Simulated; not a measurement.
```
Ta Si C
1.0
    -4.35679   -4.35679    4.35679
     4.35679   -4.35679   -4.35679
     4.35679    4.35679    4.35679
Ta Si C
1 15 16
Direct
  0.25000 0.75000 0.25000
  0.99867 0.75000 0.50371
  0.50371 0.49867 0.25000
  0.25000 0.49867 0.50371
  0.99629 0.49629 0.74497
  0.75000 0.75000 0.75000
  0.50371 0.75000 0.99867
  0.99867 0.00371 0.25000
  0.75000 0.25000 0.25000
  0.50133 0.25503 0.50133
  0.25000 0.25000 0.75000
  0.99629 0.24497 0.99629
  0.74497 0.49629 0.99629
  0.75503 0.00133 0.50133
  0.50133 0.00133 0.75503
  0.25000 0.00371 0.99867
  0.25000 0.48188 0.25000
  0.99887 0.49887 0.49805
  0.50113 0.24918 0.25000
  0.25000 0.24918 0.50113
  0.00195 0.25082 0.75082
  0.75082 0.50195 0.75082
  0.49805 0.49887 0.99887
  0.98188 0.75000 0.25000
  0.74918 0.00113 0.25000
  0.51812 0.01812 0.51812
  0.25000 0.00113 0.74918
  0.99887 0.99805 0.99887
  0.75082 0.25082 0.00195
  0.74918 0.75000 0.50113
  0.50113 0.75000 0.74918
  0.25000 0.75000 0.98188
```

Spin-polarised.

Theory: DFT PBEsol, scalar-relativistic, plane waves, PAW.

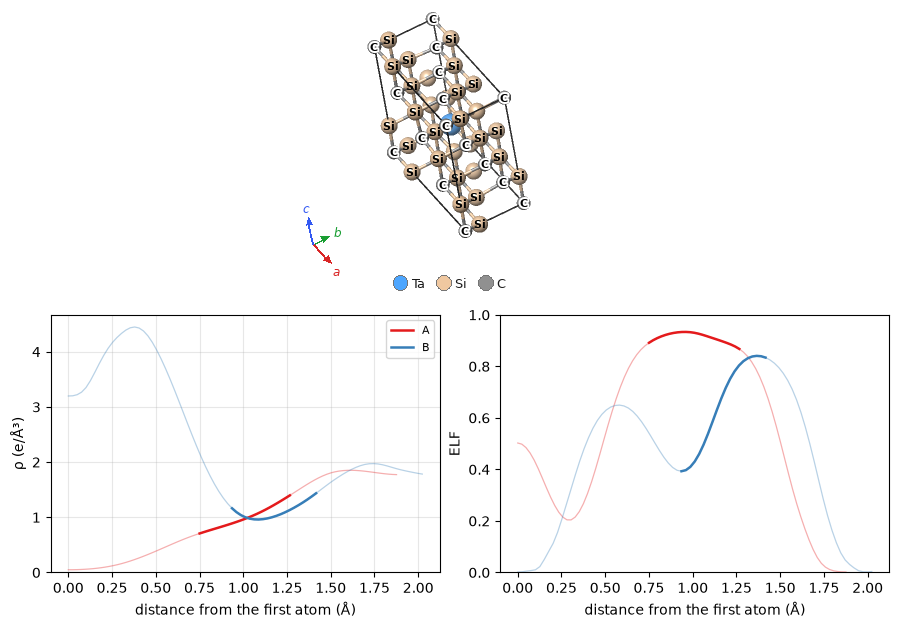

TaSi15C16 (cell with a defect). Valence charge density (pseudo) and electron localisation function along straight lines between neighbouring atoms. Thin, pale parts lie inside the atomic spheres. The structure is drawn too.

Core electrons are frozen (PAW), and the valence fields are smoothed inside the atomic spheres.

Which curve belongs to which contact (Si–C and Ta–C)? The first atom named is at distance zero.

Curve A: Si–C (1.88 Å): the density is about 0.89 e/Å³ at the midpoint; the ELF peaks at about 0.95 between the atoms. Curve B: Ta–C (2.02 Å): ρ at the midpoint is about 1 e/Å³; the ELF peaks at about 0.85 in the valence shell of C, 0.7 Å from its nucleus, and is about 0.45 at the midpoint.

The PBEsol relaxation behind this (32 atoms in its input) took 27 s (wall time) on 8 threads of Arm Neoverse N1, with a peak memory of 1 GiB. Command: `dft run input.yaml --threads 8 --pin off --max-ram 16384MiB --backend cpu --events-out ev --progress --plain --runs-dir out`. The host was shared, so the time is rough. The program was a development build.
